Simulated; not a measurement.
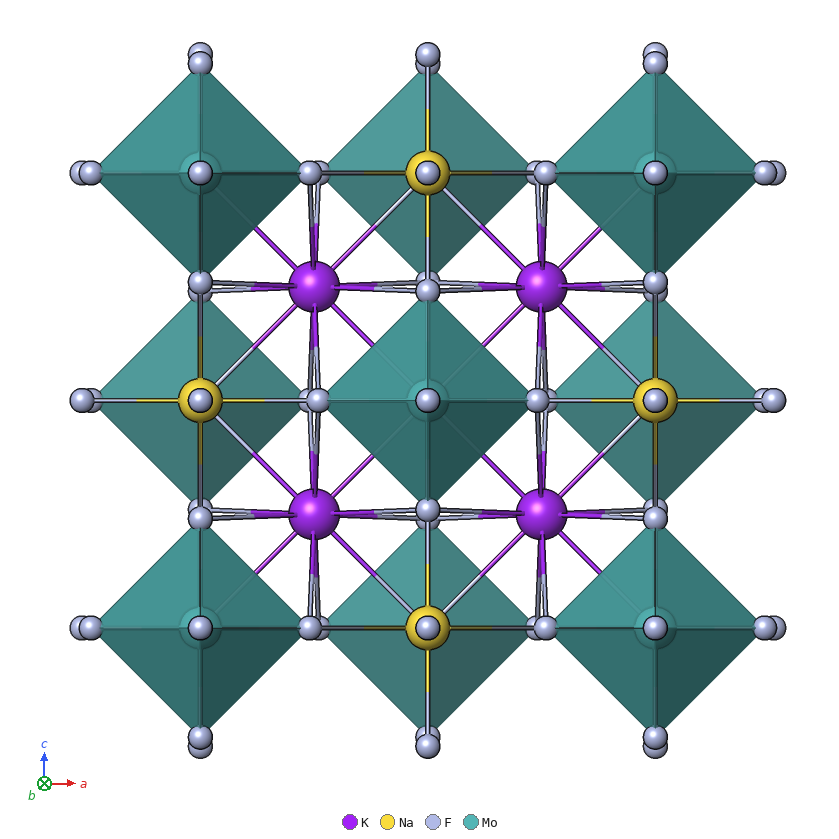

Polyhedral representation of a periodic structure, projected along the b axis. The conventional unit cell is drawn as a box. Some atoms of the next cells are drawn as well.

Size of the cell: a = 8.478 Å, b = 8.478 Å, c = 8.478 Å, α = 90.00°, β = 90.00°, γ = 90.00°.

Bond cut-offs: F–K up to 3.38 Å, F–Mo up to 2.56 Å, F–Na up to 2.78 Å (cut-off distances).

The composition is K₂NaMoF₆.

Question: Which of the Bravais lattices applies?

Answer: Face-centred cubic.

Question: What is Na bonded to?

Answer: Each Na has six F in an octahedral arrangement at about 2.2 Å.

Question: Describe the coordination of F.

Answer: Four K, one Na and one Mo in a distorted octahedral arrangement (about 3.0 Å to K, 2.2 Å to Na, 2.0 Å to Mo).

Question: How far does the bonding extend?

Answer: With all bonds counted the structure is a three-dimensional framework. Leaving out the bonds to K and Na, what remains is separate MoF6 groups.

Question: What polyhedra appear, and what do they share?

Answer: The polyhedra are MoF6 octahedra; they share no atoms with one another.

Provenance: a structure as deposited in the Crystallography Open Database, scaled to 99.2 % of the listed volume; not relaxed. A calculation with the program used it as input.

The run behind this (10 atoms in its input) took 65 s of wall time on one thread (processor not recorded). The program was a development build.
